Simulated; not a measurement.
Cell and atoms:

```cif
data_structure
_symmetry_space_group_name_H-M 'P 1'
_symmetry_Int_Tables_number 1
_cell_length_a 5.1017
_cell_length_b 5.1017
_cell_length_c 5.1017
_cell_angle_alpha 90.000
_cell_angle_beta 90.000
_cell_angle_gamma 90.000
_cell_volume 132.79
loop_
_atom_site_label
_atom_site_type_symbol
_atom_site_fract_x
_atom_site_fract_y
_atom_site_fract_z
_atom_site_occupancy
Ba1 Ba 0.00000 0.00000 0.00000 1
O1 O 0.50000 0.00000 0.00000 1
Ba2 Ba 0.00000 0.50000 0.50000 1
O2 O 0.50000 0.50000 0.50000 1
Ba3 Ba 0.50000 0.00000 0.50000 1
O3 O 0.00000 0.00000 0.50000 1
Ba4 Ba 0.50000 0.50000 0.00000 1
O4 O 0.00000 0.50000 0.00000 1
```

Question: What crystal do these data define?

Answer: The solid is BaO. Space group Fm-3m (No. 225), lattice face-centred cubic. Type of structure: rock salt (NaCl type). Atoms per cell: 8 (4 Ba, 4 O). Ba is coordinated by six O in an octahedral arrangement at 2.55 Å. The O atoms are each bonded to six Ba in an octahedral arrangement at 2.55 Å. The bonds build a three-dimensional framework.

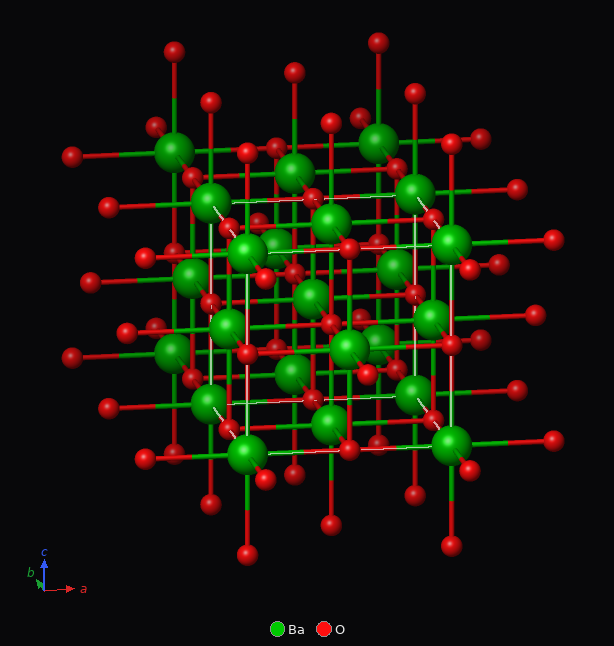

Crystal structure, ball-and-stick style, seen slightly off an axis. The picture spans 1×2×1 cells, one conventional unit cell being drawn with solid lines. A few atoms beyond the faces are included. Colours: barium green, oxygen red.

Provenance: a structure as deposited in the Crystallography Open Database. It was relaxed with DFT LDA, scalar-relativistic, plane waves, PAW under a constraint or pressure on the cell, so some stress remains.

At this level of theory the cell isn't at rest (compressed, at 25 GPa), so its distances can differ from those at equilibrium, the more so the softer the solid.

Run time: the LDA cell relaxation behind this (2 atoms in its input) took 3.3 s of wall time on one thread (processor not recorded). Launch command: `dft run input.yaml --threads 1 --pin off --max-ram 1228MiB --backend cpu --events-out ev --progress --plain --runs-dir out`. The program was a development build.
